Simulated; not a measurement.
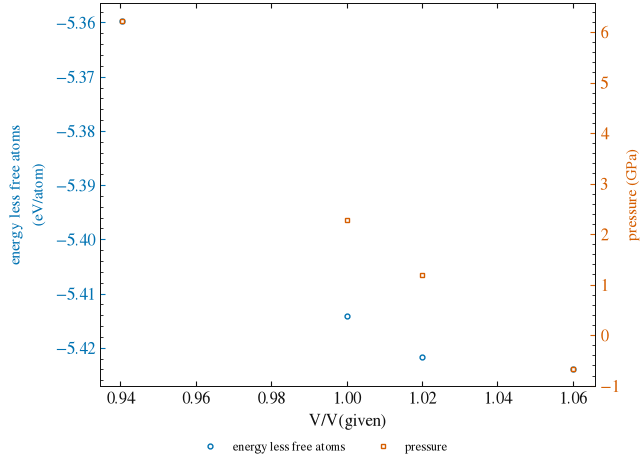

Plotted: energy less free atoms and pressure against V/V(given) for LaBi, space group Fm-3m (No. 225).

Cell as given: a = 4.642 Å, b = 4.642 Å, c = 4.642 Å, α = 60.00°, β = 60.00°, γ = 60.00°; 2 atoms.

Method: periodic Kohn-Sham DFT of a crystal at fixed atoms, scaled to the stated factor times the given cell; pressure positive in compression, energy less spherical unpolarised free atoms. Level: PBE, no spin-orbit coupling.

```
           setting              value
            method  all-electron LAPW
        relativity             scalar
            k mesh           10×10×10
       occupations        Fermi–Dirac
    smearing width            0.03 eV
basis error target    0.25 (meV/atom)
           nucleus           Gaussian
```

V(given) is 35.37 Å³/atom.

The point at V/V(given) 0.980 is left out of the plot. What does the calculation give there?

```csv
V/V(given),energy less free atoms (eV/atom),pressure (GPa)
0.980,-5.4015,3.476
```

Limits of the calculation: no spin-orbit coupling on heavy atoms.

Timing: 5 timed runs behind this (inputs of 2 atoms) needed 19 to 28 s of wall time each (median 19 s), on one thread (processor not recorded). The program was a development build.
